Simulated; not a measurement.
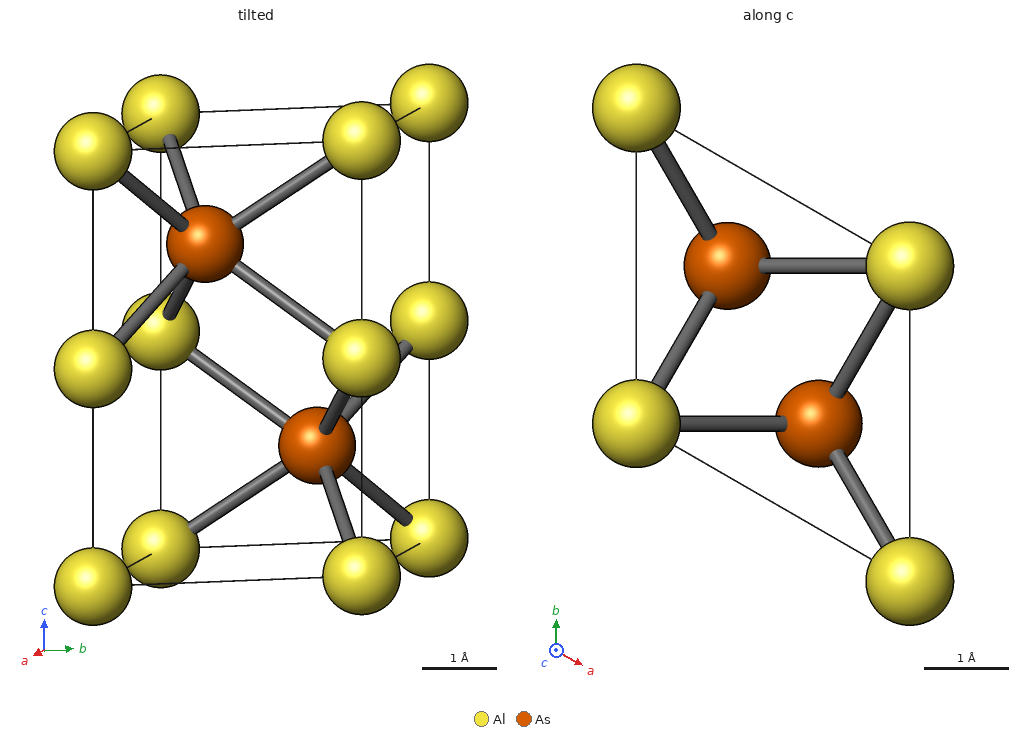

Structure drawing (ball-and-stick), viewed slightly off an axis and along the c axis. Lines trace the edges of the conventional unit cell. Cell: a = 3.79 Å, b = 3.79 Å, c = 5.96 Å, α = 90.00°, β = 90.00°, γ = 120.00°.

The cell started as a structure listed in the Materials Project. Earlier steps of the study may have refined or changed the cell and positions. It went into a calculation with the program.

**State composition, symmetry and coordination.**

Composition: AlAs. The lattice is primitive hexagonal and the space group P6_3/mmc (No. 194). The structure type is nickel arsenide (NiAs) type. Counting shared atoms by their share gives 2 Al, 2 As, or 4 atoms. Al is coordinated by six As in an octahedral arrangement at about 2.6 Å. Each As atom has six Al in a distorted trigonal prismatic arrangement at about 2.6 Å around it. The bonds build a three-dimensional framework.

Electronic-structure method: DFT PBE, scalar-relativistic, plane waves, PAW. Parameters: plane-wave cutoff 420 eV, a 12×12×8 mesh of k-points, Gaussian smearing of 0.1 eV, no spin polarisation.

**Is the electronic structure metallic or gapped?**

No gap: in this calculation bands cross the Fermi level.

**Predict the Bader charges.**

Al +1.81 e; As -1.81 e.

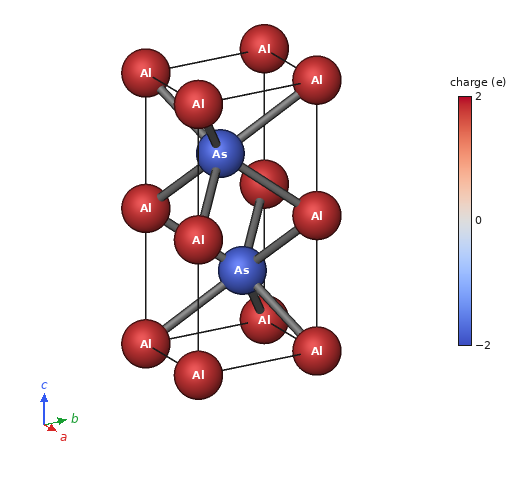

The atoms coloured by those charges. The run's cell of 4 atoms is drawn.

**Does this geometry sit at a stationary point of the energy?**

Yes. All forces vanish to within 0.01 eV/Å. The pressure is 0.0 GPa, close to zero.

Run time: a run of the PBE single point behind this (4 atoms in its input) took 58 s on one thread of Arm Neoverse V1, with a peak memory of 0.46 GiB. Launch command: `dft run input.yaml --threads 1 --pin off --max-ram 2560MiB --backend cpu --events-out ev --progress --plain --runs-dir out`. The host was shared, so the time is rough. The program was a development build.
